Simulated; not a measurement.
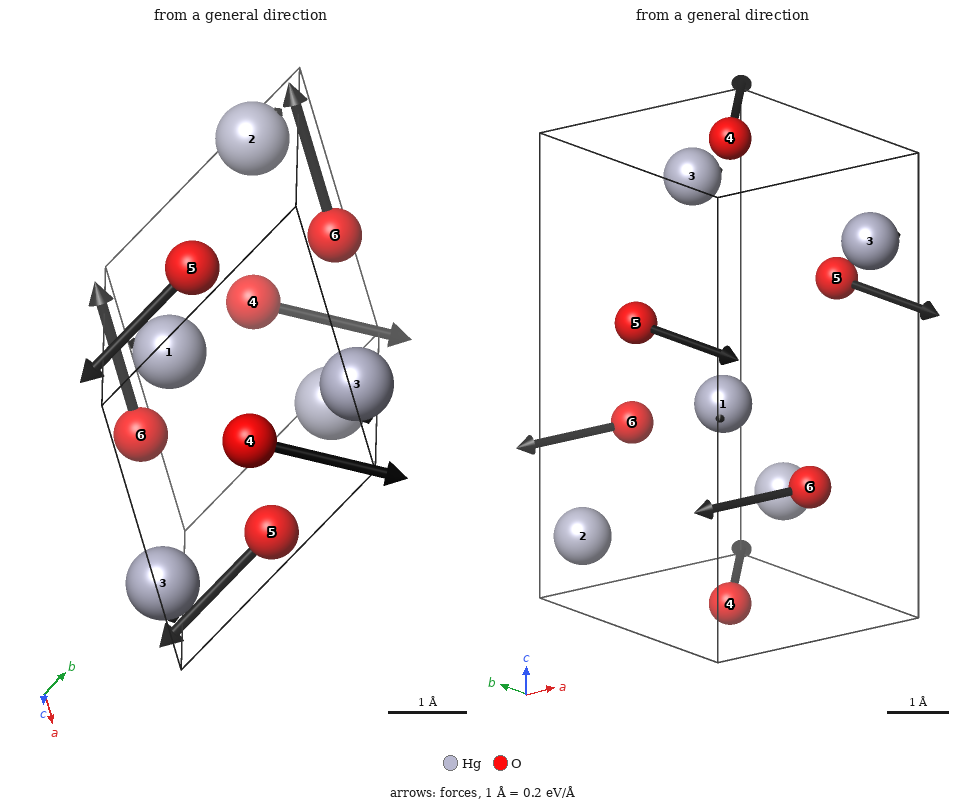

The image is a spheres-only drawing of a crystal, viewed from two general directions. Atoms at the boundary of the simulation cell (the box) are drawn once for each face, edge or corner they touch. The arrows are the computed forces on the atoms.

System: HgO. Theory: DFT PBEsol, scalar-relativistic, plane waves, PAW. Numerical settings: plane waves up to 420 eV, a 9×9×4 k-point grid, Gaussian smearing of 0.05 eV, no spin polarisation.

> Is this an equilibrium geometry?

No. The atoms still feel forces of up to about 0.35 eV/Å, far above a usual threshold of 0.01 to 0.03 eV/Å.

> Which atom carries the strongest force?

All O atoms, about 0.35 eV/Å.

Origin of the cell: a structure listed in the Materials Project. Earlier steps of the study may have refined or changed the cell and positions. It went into a calculation with the program.

The PBEsol single point behind this (6 atoms in its input) took 13 s (wall time) on 2 threads (processor not recorded). Launch command: `dft run input.yaml --threads 2 --pin off --max-ram 2560MiB --backend cpu --events-out ev --progress --plain --runs-dir out`. The program was a development build.
